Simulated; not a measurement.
## Single-point calculation, with input and output: CdO₂ (part 2 of 2)

The same run, continued: CdO₂ (6 atoms in the cell); DFT r2SCAN, scalar-relativistic, plane waves, PAW, spin-polarised; cutoff 500 eV, 12×6×10 k-mesh, Gaussian smearing of 0.1 eV, collinear spins. The structure derives from a Materials Project entry. It belongs to a series of runs on one base structure; here: antiferromagnetic, doubled cell, propagation vector (0, 1/2, 0).

Geometry of the input (Å; fractional positions):
```
3.4762  0.0000  0.0000
-3.4762  6.0210  0.0000
0.0000  0.0000  4.1481
Cd 0.0000  0.0000  0.0000
O  0.6667  0.1667  0.7558
O  0.3333  0.3333  0.2442
Cd -0.0000  0.5000  0.0000
O  0.6667  0.6667  0.7558
O  0.3333  0.8333  0.2442
```

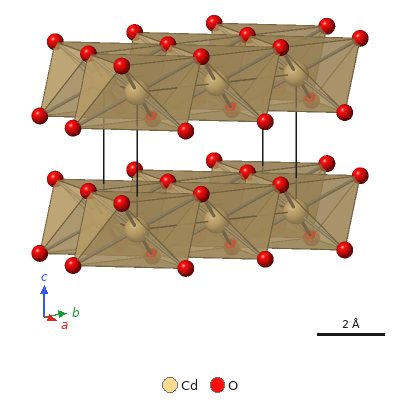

**Figure 1.** The structure (polyhedral view of the cell of the calculation, seen slightly off an axis; polyhedra are completed across the faces of the cell).

**The program's output, continued**
```
SCF iter   1: F=-18794.466555 eV  HF=-18802.856855 eV  |F-HF|=8.39e0  |Δ(HF+E_count)|=         —  Δρ=5.80e-2 (↑5.80e-2 ↓5.80e-2)  dr2=9.81e0  dr2_τ=3.86e-2  dr2_m=2.08e-1  M=0.000 μB ∫|m|=3.744 μB  β_m=0.30  ethr=3.10e-3  ⟨swp⟩=5.5  Hψ=33371  notcnv=0  defer=114
preconditioner: auto → Kerker (q_TF=auto, 2.593 Å⁻¹)  [metal: Δε(μ)=0.005 eV  Ē_g=15.437 eV  σ=0.100 eV  W_gap=0.03  n_scr=32 (ndim 8)  ℏωp=27.6 eV  f_vac=0.053  D(μ)=4.50/eV (n_scr^D=38)]
spin=Collinear: Kerker preconditioning applied to the charge; magnetization (m = ρ↑ − ρ↓) channel mixes plain (no charge-response kernel on spin).
SCF iter   2: F=-18798.209265 eV  HF=-18801.049863 eV  |F-HF|=2.84e0  |Δ(HF+E_count)|=    1.81e0  Δρ=3.57e-2 (↑3.57e-2 ↓3.57e-2)  dr2=3.72e0  dr2_τ=4.63e-2  dr2_m=1.62e-1  M=0.000 μB ∫|m|=3.734 μB  β_m=0.30  ethr=3.10e-3  ⟨swp⟩=2.3  Hψ=17364  notcnv=0  defer=536  κ⁻¹=1.0e0(r=1)
SCF iter   3: F=-18800.208947 eV  HF=-18800.196458 eV  |F-HF|=1.25e-2  |Δ(HF+E_count)|=   8.53e-1  Δρ=1.66e-2 (↑1.66e-2 ↓1.66e-2)  dr2=3.61e-1  dr2_τ=1.89e-2  dr2_m=1.10e-1  M=0.000 μB ∫|m|=3.603 μB  β_m=0.30  ethr=3.10e-3  ⟨swp⟩=3.0  Hψ=16160  notcnv=0  defer=536  κ⁻¹=6.6e-3(r=2)
SCF iter   4: F=-18800.279588 eV  HF=-18800.253599 eV  |F-HF|=2.60e-2  |Δ(HF+E_count)|=   5.71e-2  Δρ=1.10e-2 (↑1.10e-2 ↓1.10e-2)  dr2=1.18e-1  dr2_τ=2.05e-3  dr2_m=7.83e-2  M=0.000 μB ∫|m|=3.591 μB  β_m=0.30  ethr=5.64e-4  ⟨swp⟩=2.0  Hψ=17896  notcnv=0  defer=522  κ⁻¹=7.9e-4(r=3)
SCF iter   5: F=-18800.327360 eV  HF=-18800.274389 eV  |F-HF|=5.30e-2  |Δ(HF+E_count)|=   2.08e-2  Δρ=8.98e-3 (↑8.98e-3 ↓8.98e-3)  dr2=3.15e-2  dr2_τ=1.74e-3  dr2_m=5.42e-2  M=0.000 μB ∫|m|=3.542 μB  β_m=0.30  ethr=1.84e-4  ⟨swp⟩=2.4  Hψ=15475  notcnv=0  defer=522  κ⁻¹=3.9e-4(r=4)
SCF iter   6: F=-18800.349389 eV  HF=-18800.311241 eV  |F-HF|=3.81e-2  |Δ(HF+E_count)|=   3.69e-2  Δρ=7.62e-3 (↑7.62e-3 ↓7.62e-3)  dr2=1.14e-2  dr2_τ=7.55e-4  dr2_m=4.25e-2  M=0.000 μB ∫|m|=3.579 μB  β_m=1.00  ethr=4.92e-5  ⟨swp⟩=2.0  Hψ=19214  notcnv=0  defer=522  κ⁻¹=9.8e-6(r=5)
SCF iter   7: F=-18800.391460 eV  HF=-18800.360741 eV  |F-HF|=3.07e-2  |Δ(HF+E_count)|=   4.95e-2  Δρ=4.58e-3 (↑4.58e-3 ↓4.58e-3)  dr2=8.54e-3  dr2_τ=2.12e-4  dr2_m=1.09e-2  M=0.000 μB ∫|m|=3.619 μB  β_m=1.00  ethr=1.78e-5  ⟨swp⟩=2.0  Hψ=17260  notcnv=0  defer=522  κ⁻¹=6.8e-6(r=6)
SCF iter   8: F=-18800.406626 eV  HF=-18800.384649 eV  |F-HF|=2.20e-2  |Δ(HF+E_count)|=   2.39e-2  Δρ=4.91e-3 (↑4.91e-3 ↓4.91e-3)  dr2=2.42e-2  dr2_τ=1.92e-4  dr2_m=4.27e-3  M=0.000 μB ∫|m|=3.664 μB  β_m=1.00  ethr=1.33e-5  ⟨swp⟩=2.0  Hψ=15018  notcnv=0  defer=522  κ⁻¹=4.7e-6(r=7)
SCF iter   9: F=-18800.410278 eV  HF=-18800.405666 eV  |F-HF|=4.61e-3  |Δ(HF+E_count)|=   2.10e-2  Δρ=7.53e-3 (↑7.53e-3 ↓7.53e-3)  dr2=6.53e-2  dr2_τ=6.55e-4  dr2_m=1.55e-3  M=0.000 μB ∫|m|=3.693 μB  β_m=1.00  ethr=1.33e-5  ⟨swp⟩=2.1  Hψ=15452  notcnv=0  defer=522  κ⁻¹=3.7e-6(r=8)
SCF iter  10: F=-18800.423506 eV  HF=-18800.409970 eV  |F-HF|=1.35e-2  |Δ(HF+E_count)|=   4.30e-3  Δρ=2.88e-3 (↑2.88e-3 ↓2.88e-3)  dr2=1.04e-2  dr2_τ=9.14e-5  dr2_m=9.59e-4  M=0.000 μB ∫|m|=3.704 μB  β_m=1.00  ethr=1.33e-5  ⟨swp⟩=2.0  Hψ=15431  notcnv=0  defer=522  κ⁻¹=9.5e-7(r=8)
SCF iter  11: F=-18800.426880 eV  HF=-18800.418288 eV  |F-HF|=8.59e-3  |Δ(HF+E_count)|=   8.32e-3  Δρ=3.56e-3 (↑3.56e-3 ↓3.56e-3)  dr2=1.46e-2  dr2_τ=1.48e-4  dr2_m=3.68e-4  M=0.000 μB ∫|m|=3.711 μB  β_m=1.00  ethr=1.33e-5  ⟨swp⟩=2.0  Hψ=10786  notcnv=0  defer=522  κ⁻¹=1.1e-5(r=8)
SCF iter  12: F=-18800.429478 eV  HF=-18800.422721 eV  |F-HF|=6.76e-3  |Δ(HF+E_count)|=   4.43e-3  Δρ=2.74e-3 (↑2.74e-3 ↓2.74e-3)  dr2=7.74e-3  dr2_τ=9.85e-5  dr2_m=1.96e-4  M=0.000 μB ∫|m|=3.714 μB  β_m=1.00  ethr=1.33e-5  ⟨swp⟩=1.2  Hψ=9592  notcnv=0  defer=522  κ⁻¹=1.1e-5(r=8)
SCF iter  13: F=-18800.431321 eV  HF=-18800.426134 eV  |F-HF|=5.19e-3  |Δ(HF+E_count)|=   3.41e-3  Δρ=8.37e-4 (↑8.37e-4 ↓8.37e-4)  dr2=4.47e-4  dr2_τ=7.72e-6  dr2_m=1.99e-4  M=0.000 μB ∫|m|=3.718 μB  β_m=0.30  ethr=1.21e-5  ⟨swp⟩=2.3  Hψ=13866  notcnv=0  defer=522
Mixer restart at iter 13: flushing history
spin-set hold released at iteration 13 (site moments contracting): the magnetisation degrees of freedom join the quasi-Newton model from the next iteration; the mixer history was flushed
SCF iter  14: F=-18800.431854 eV  HF=-18800.428890 eV  |F-HF|=2.96e-3  |Δ(HF+E_count)|=   2.76e-3  Δρ=8.27e-4 (↑8.27e-4 ↓8.27e-4)  dr2=4.32e-4  dr2_τ=7.49e-6  dr2_m=2.39e-4  M=0.000 μB ∫|m|=3.719 μB  β_m=0.30  ethr=6.98e-7  ⟨swp⟩=2.0  Hψ=14558  notcnv=0  defer=526  κ⁻¹=1.0e0(r=1)
SCF iter  15: F=-18800.431680 eV  HF=-18800.428096 eV  |F-HF|=3.58e-3  |Δ(HF+E_count)|=   7.93e-4  Δρ=8.42e-4 (↑8.42e-4 ↓8.42e-4)  dr2=4.45e-4  dr2_τ=7.88e-6  dr2_m=2.37e-4  M=0.000 μB ∫|m|=3.719 μB  β_m=0.30  ethr=6.75e-7  ⟨swp⟩=1.0  Hψ=9254  notcnv=0  defer=526  κ⁻¹=2.0e-2(r=2)
SCF iter  16: F=-18800.433192 eV  HF=-18800.432911 eV  |F-HF|=2.81e-4  |Δ(HF+E_count)|=   4.81e-3  Δρ=4.77e-4 (↑4.77e-4 ↓4.77e-4)  dr2=1.82e-4  dr2_τ=2.71e-6  dr2_m=9.49e-5  M=0.000 μB ∫|m|=3.724 μB  β_m=0.30  ethr=6.75e-7  ⟨swp⟩=2.2  Hψ=14960  notcnv=0  defer=526  κ⁻¹=6.4e-4(r=3)
SCF iter  17: F=-18800.433533 eV  HF=-18800.433405 eV  |F-HF|=1.28e-4  |Δ(HF+E_count)|=   4.94e-4  Δρ=1.59e-4 (↑1.59e-4 ↓1.59e-4)  dr2=2.78e-5  dr2_τ=9.30e-7  dr2_m=1.16e-5  M=0.000 μB ∫|m|=3.727 μB  β_m=0.30  ethr=2.85e-7  ⟨swp⟩=2.0  Hψ=14914  notcnv=0  defer=534  κ⁻¹=8.0e-5(r=4)
SCF iter  18: F=-18800.433562 eV  HF=-18800.433509 eV  |F-HF|=5.26e-5  |Δ(HF+E_count)|=   1.04e-4  Δρ=1.02e-4 (↑1.02e-4 ↓1.02e-4)  dr2=8.94e-6  dr2_τ=2.56e-7  dr2_m=5.33e-6  M=0.000 μB ∫|m|=3.727 μB  β_m=0.30  ethr=4.35e-8  ⟨swp⟩=2.0  Hψ=13749  notcnv=0  defer=534  κ⁻¹=6.8e-5(r=5)
SCF iter  19: F=-18800.433568 eV  HF=-18800.433544 eV  |F-HF|=2.33e-5  |Δ(HF+E_count)|=   3.52e-5  Δρ=6.19e-5 (↑6.19e-5 ↓6.19e-5)  dr2=3.73e-6  dr2_τ=5.96e-8  dr2_m=1.55e-6  M=0.000 μB ∫|m|=3.726 μB  β_m=0.30  ethr=1.40e-8  ⟨swp⟩=2.0  Hψ=13634  notcnv=0  defer=534  κ⁻¹=5.9e-5(r=6)
SCF iter  20: F=-18800.433573 eV  HF=-18800.433568 eV  |F-HF|=5.31e-6  |Δ(HF+E_count)|=   2.33e-5  Δρ=3.79e-5 (↑3.79e-5 ↓3.79e-5)  dr2=1.02e-6  dr2_τ=2.86e-8  dr2_m=6.83e-7  M=0.000 μB ∫|m|=3.726 μB  β_m=0.30  ethr=5.82e-9  ⟨swp⟩=2.0  Hψ=13685  notcnv=0  defer=534  κ⁻¹=3.2e-5(r=7)
SCF iter  21: F=-18800.433574 eV  HF=-18800.433571 eV  |F-HF|=2.81e-6  |Δ(HF+E_count)|=   3.51e-6  Δρ=2.78e-5 (↑2.78e-5 ↓2.78e-5)  dr2=5.68e-7  dr2_τ=1.24e-8  dr2_m=3.50e-7  M=0.000 μB ∫|m|=3.726 μB  β_m=0.30  ethr=1.59e-9  ⟨swp⟩=2.0  Hψ=13640  notcnv=0  defer=534  κ⁻¹=3.1e-5(r=8)
SCF iter  22: F=-18800.433575 eV  HF=-18800.433575 eV  |F-HF|=1.31e-7  |Δ(HF+E_count)|=   3.86e-6  Δρ=1.13e-5 (↑1.13e-5 ↓1.13e-5)  dr2=1.54e-7  dr2_τ=4.22e-9  dr2_m=4.62e-8  M=0.000 μB ∫|m|=3.725 μB  β_m=0.30  ethr=8.88e-10  ⟨swp⟩=2.2  Hψ=13758  notcnv=0  defer=534  κ⁻¹=8.8e-6(r=8)
SCF iter  23: F=-18800.433575 eV  HF=-18800.433575 eV  |F-HF|=3.04e-8  |Δ(HF+E_count)|=   1.63e-7  Δρ=5.31e-6 (↑5.31e-6 ↓5.31e-6)  dr2=3.43e-8  dr2_τ=1.00e-9  dr2_m=8.68e-9  M=0.000 μB ∫|m|=3.725 μB  ethr=1.56e-10  ⟨swp⟩=13.3  Hψ=56092  notcnv=0
SCF 1 converged in 23 iterations: F = -18800.433575 eV  dr2 = 3.43e-8
  greatest PAW one-centre occupation: 1.002 electrons in one spin orbital (limit 2), on the Cd atom at site 3 (counted from 0), in its partial waves of l = 1
this state was not tested for a lower state beside it, because the mixer in use, unlike msr1, does not test its closes by its own steps (another_mixer; see scf.mixing.algorithm and scf.lower_state_search)
SCF converged after 23 iterations
Magnetization: 0.0000 μB (32.0000 up, 32.0000 down)
Absolute magnetization: 3.7353 μB (∫|ρ↑−ρ↓|, with the PAW one-centre terms)
Spin contamination: 1.8149 ħ² per cell (⟨S²⟩ above its minimum at these occupations)
Per-site moments (μB) at R_I (Å): [(-2.521100949304215e-16, 0.927373516283984), (0.8263197664506031, 0.927373516283984), (0.8263197664506033, 0.927373516283984), (1.992056589632584e-16, 0.927373516283984), (-0.8263197664506031, 0.927373516283984), (-0.8263197664506037, 0.9273735162839841)]
Free energy (F): -18800.433575 eV
Harris-Foulkes:  -18800.433575 eV  (|F-HF|=3.04e-8)
Internal energy: -18800.417704 eV  (E = F + TS)
E sigma→0 (E₀):  -18800.425640 eV
Entropy (-TS):   -0.015871 eV (-2.645 meV/atom)
Fermi energy:    6.442527 eV
--- Per-component energies (eV) ---
  E_band       = -1079.385038
  E_kinetic    = 1694.871171
  E_local      = -8517.884515  (includes V_loc(G=0)·N_el)
  E_nonlocal   = 266.630466
  E_hartree    = 3793.515308
  E_xc         = -622.104822
  E_vxc        = -902.849703  (∫ρ·V_xc dr)
  E_paw        = -8850.856301  (= ΣΔE_a)
  E_vpaw       = -1268.697280  (= ΣTr[D̂ρ^β])
  E_aug_tail   = 0.003645  (compensation charges beyond the density's cutoff)
  E_vtau       = 61.511625  (kinetic-family band-sum trace: ∫τ·v_τ [+ j·A + Jᵃ·Aᵃ] dr)
  E_ewald      = -6563.335352
  E_core_change = -1.257305  (= ΣΔE_core)
  E_smearing   = -0.015871  (= −TS)
  E_closure    = 0.000000  (closes the sum)
  Σ components = -18800.433575   (vs F -18800.433575, Δ=0.00e0)
--- Forces (eV/Å), atoms counted from 1 ---
  atom   1  Cd     0.00000000     0.00000000     0.00000000
  atom   2  O      0.00000000     0.25293987     0.09529420
  atom   3  O     -0.00000000    -0.25293987    -0.09529420
  atom   4  Cd     0.00000000    -0.00000000    -0.00000000
  atom   5  O      0.00000000     0.25293987     0.09529420
  atom   6  O     -0.00000000    -0.25293987    -0.09529420
  max |Σ_I F_I| component: 1.39e-17 eV/Å
--- Stress (GPa, compression-positive) ---
       -1.672511       0.000000       0.000000
        0.000000       1.382757      -1.488673
        0.000000      -1.488860      -3.317446
  P = ⅓ Tr σ = -1.2024 GPa (-12.024 kbar)
--- Band table (eV; the first three rows and the last of 436) ---
  k-point 0 ↑: bands = ["-96.6361", "-96.6357", "-56.8217", "-56.8173", "-56.8131", "-56.8110", "-56.7960", "-56.7941", "-12.7045", "-11.9734", "-10.7101", "-9.9469", "-1.0374", "-1.0156", "-0.7286", "-0.6077", "-0.5874", "-0.0811", "0.0065", "0.0213", "0.1634", "0.2794", "2.6538", "2.7698", "3.5453", "4.0488", "4.2267", "4.7900", "5.1960", "5.3958", "6.1525", "6.1739", "6.7540", "7.7879", "9.9905", "14.0946", "15.2365", "15.7890", "19.4616", "19.9151", "20.4919"]
  k-point 1 ↑: bands = ["-96.6361", "-96.6357", "-56.8217", "-56.8173", "-56.8131", "-56.8110", "-56.7960", "-56.7941", "-12.6859", "-11.9866", "-10.6956", "-9.9686", "-1.0352", "-1.0133", "-0.7029", "-0.6218", "-0.5952", "-0.0648", "0.0045", "0.0192", "0.1630", "0.2813", "2.5454", "2.8778", "3.5815", "3.8566", "4.3320", "4.7672", "5.1591", "5.4523", "6.1786", "6.1962", "6.7230", "7.6743", "10.2035", "14.1045", "15.1556", "15.8185", "18.8568", "19.5331", "20.6751"]
  k-point 2 ↑: bands = ["-96.6360", "-96.6357", "-56.8217", "-56.8173", "-56.8132", "-56.8110", "-56.7960", "-56.7941", "-12.6333", "-12.0253", "-10.6535", "-10.0298", "-1.0296", "-1.0075", "-0.6778", "-0.6156", "-0.6146", "-0.0215", "-0.0008", "0.0138", "0.1621", "0.2883", "2.4159", "2.9883", "3.5997", "3.6806", "4.3697", "4.7081", "5.0817", "5.5898", "6.2431", "6.2500", "6.6409", "7.4470", "10.7176", "14.1385", "14.8985", "15.8164", "17.9520", "19.6897", "20.7117"]
  k-point 217 ↓: bands = ["-96.6357", "-96.6357", "-56.8184", "-56.8184", "-56.8125", "-56.8125", "-56.8000", "-56.8000", "-12.2224", "-12.2224", "-10.2949", "-10.2949", "-0.5524", "-0.5524", "-0.5126", "-0.5126", "-0.1696", "-0.1696", "0.0724", "0.0724", "0.1390", "0.1390", "2.3867", "2.3867", "3.4786", "3.4786", "3.8633", "3.8633", "4.3124", "4.3124", "5.7165", "5.7165", "7.5205", "7.5205", "14.5464", "14.5464", "15.5264", "15.5264", "18.0524", "18.0524", "19.6241"]
--- Löwdin populations: 6 sites ---
  site symbol       q [e]    m [muB]
     0     Cd     18.4305     0.0000
     1      O      6.7095     0.8948
     2      O      6.7095     0.8948
     3     Cd     18.4305     0.0000
     4      O      6.7095    -0.8948
     5      O      6.7095    -0.8948
  spilling = 0.004702 (of n_electrons = 64.000000)
```

**File populations.tsv**
```
# site	symbol	l	j	q_up	q_dn
# orbitals = lowdin
# n_electrons = 64.000000
# spilling = 0.004702
0	Cd	0_4S	-	0.998961	0.998961
0	Cd	0_5S	-	0.272664	0.272664
0	Cd	1_4P	-	2.999452	2.999452
0	Cd	2_4D	-	4.944166	4.944166
1	O	0_2S	-	0.974230	0.968424
1	O	1_2P	-	2.827922	1.938950
2	O	0_2S	-	0.974230	0.968424
2	O	1_2P	-	2.827922	1.938950
3	Cd	0_4S	-	0.998961	0.998961
3	Cd	0_5S	-	0.272664	0.272664
3	Cd	1_4P	-	2.999452	2.999452
3	Cd	2_4D	-	4.944166	4.944166
4	O	0_2S	-	0.968424	0.974230
4	O	1_2P	-	1.938950	2.827922
5	O	0_2S	-	0.968424	0.974230
5	O	1_2P	-	1.938950	2.827922
```

**Results in brief**

| quantity | value |
| --- | --- |
| outcome | converged |
| space group (tolerance 0.01 Å) | P-3m1 (164) |
| electrons treated | 64 |
| free energy | −18800.4336 eV |
| Fermi energy | 6.443 eV |
| gap on the k-point mesh | none (metallic) |
| net moment of the cell | 0.00 μB |
| integrated absolute moment | 3.74 μB |
| pressure | −1.20 GPa |
| largest force (length of the vector) | 0.270 eV/Å |
| hardware | 1 thread of Arm Neoverse V2, 24 GiB of memory available, shared host |
| wall time | 4.1 min |
| peak memory | 1.3 GiB |

The electronic state found may not be the lowest one. The program warns: no lower state was ruled out.
